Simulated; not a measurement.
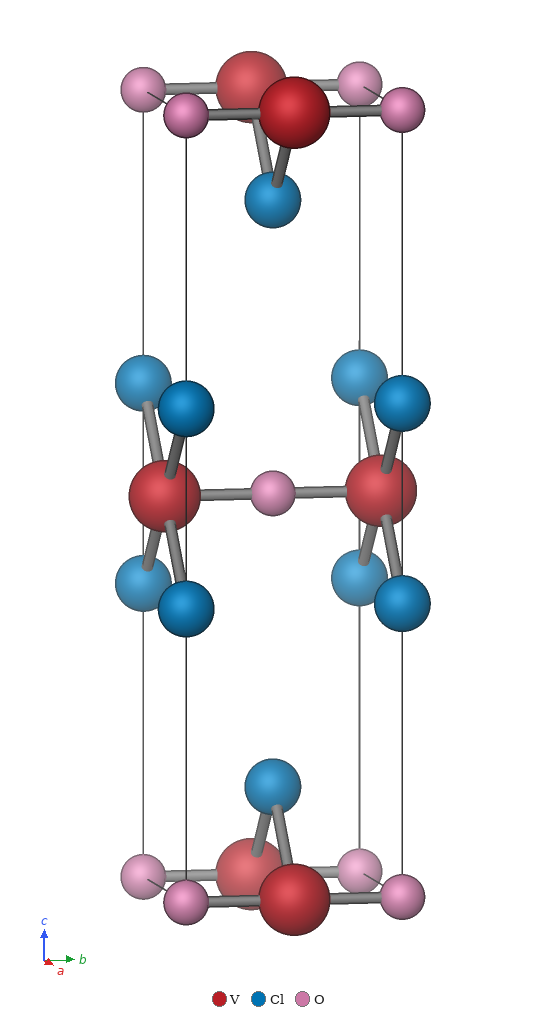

Ball-and-stick representation of a periodic structure, projected slightly off an axis. One conventional unit cell is framed, with atoms on its boundary repeated.

Cell dimensions are a = 3.631 Å, b = 3.760 Å, c = 13.512 Å, α = 90.00°, β = 90.00°, γ = 90.00°.

Treated as bonds: Cl–V up to 3.15 Å, O–V up to 2.37 Å (cut-off distances).

What ratio of elements does the structure have?

Answer. VCl₂O. The cell holds 2 V, 4 Cl, 2 O, counting shared atoms by their share.

State the lattice type.

Answer. Body-centred orthorhombic.

Name the space group.

Answer. Immm (No. 71), with V on 2d, Cl on 4i and O on 2a.

How do the bonded atoms link up through the crystal?

Answer. The contacts within bonding distance build VCl2O layers parallel to (001).

The initial geometry was a structure listed in the Materials Project. The cell was then strained or its atoms displaced on purpose. A calculation with the program used it as input.

At this level of theory the cell isn't at rest (stretched, at -9 GPa and forces up to 0.8 eV/Å), so its distances can differ from those at equilibrium, the more so the softer the solid.

The run behind this (4 atoms in its input) took 9.1 s of wall time on 2 threads of Arm Neoverse V1, with a peak memory of 0.46 GiB. The command was `dft run input.yaml --threads 2 --pin off --max-ram 6144MiB --backend cpu --events-out ev --progress --plain --runs-dir out`. The host was shared, and the program was a development build.
